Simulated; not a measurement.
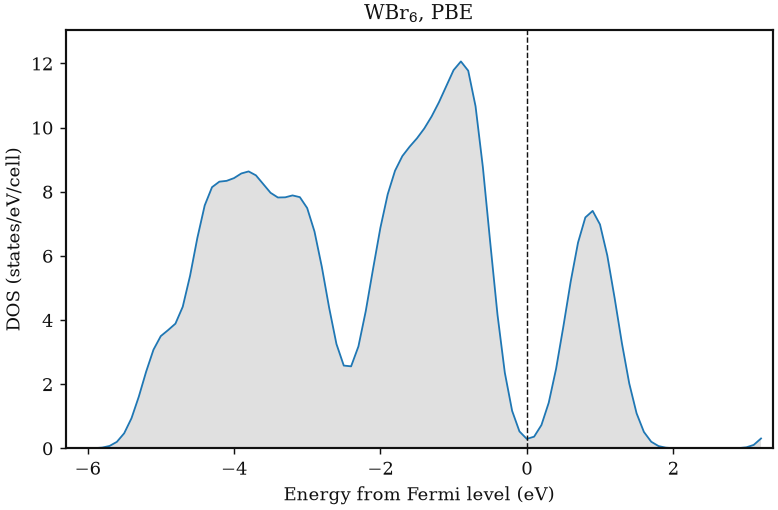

Write a caption that states what the plot shows.

Density of states of WBr$_{6}$, space group R-3, 7 atoms in the primitive cell, relaxed with r2SCAN+rVV10 (a = 6.383 Å, c = 17.501 Å (hexagonal axes)). Computed with an electronic-structure code: PBE, built-in PAW set, no spin polarisation, no spin-orbit coupling, 6×6×6 k mesh, 420 eV cutoff. Energies are counted from the Fermi level. The DOS curve is built from the levels of the k mesh with Gaussians 0.55 eV wide, which also blur the band edges; ripples of that width can come from the mesh.

There is a gap; over the k points computed it is 0.80 eV (direct to within 0.02 eV). Within the window shown, the tallest peak of the filled states lies 0.5 eV under the valence-band top, at about 12 states per eV and cell.

Spin-orbit coupling is left out, which matters for W and Br. LDA, GGA and most meta-GGA functionals understate gaps. The cell comes from a database of computed structures, and whether it is the stable form of this composition wasn't checked.

Run time: the PBE band structure behind this (7 atoms in its input) needed 10 s on 4 threads of Arm Neoverse V1. Launch command: `dft run input.yaml --threads 4 --pin off --max-ram 5529MiB --backend cpu --events-out ev --progress --plain --runs-dir out`. The host was shared, so the time is rough. The program was a development build.
